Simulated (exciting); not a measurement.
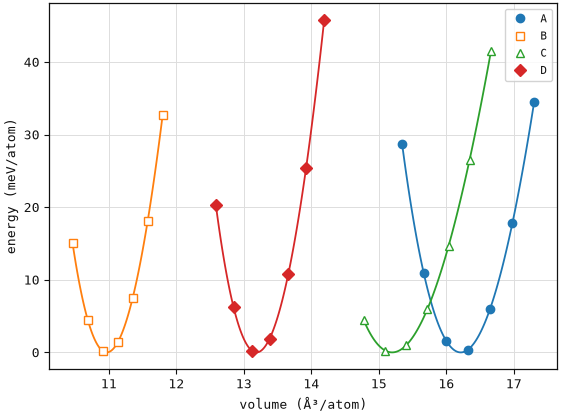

The plot gives the computed energy against volume, with one curve for each compound, for AlRu, BePd, InRh and ZnAg (all in space group Pm-3m (No. 221)). The labels are replaced by letters.

Computed with exciting sodium: all-electron LAPW DFT, no spin polarisation; energies at scaled volumes of the given cell, shape and fractions fixed, counted from the fit's minimum, third-order Birch-Murnaghan fit. Level: PBEsol.

occupations Fermi–Dirac; smearing width 0.05 eV; potentials all electron LAPW+lo, shipped species files.

Which letter stands for which compound?

A: InRh; B: BePd; C: ZnAg; D: AlRu.

Timing: 28 of the runs behind this (PBEsol equation of state) needed 43 s to 3.4 min of wall time each (median 82 s), on one thread of Arm Neoverse V1 or Arm Neoverse V2. Shared hosts.
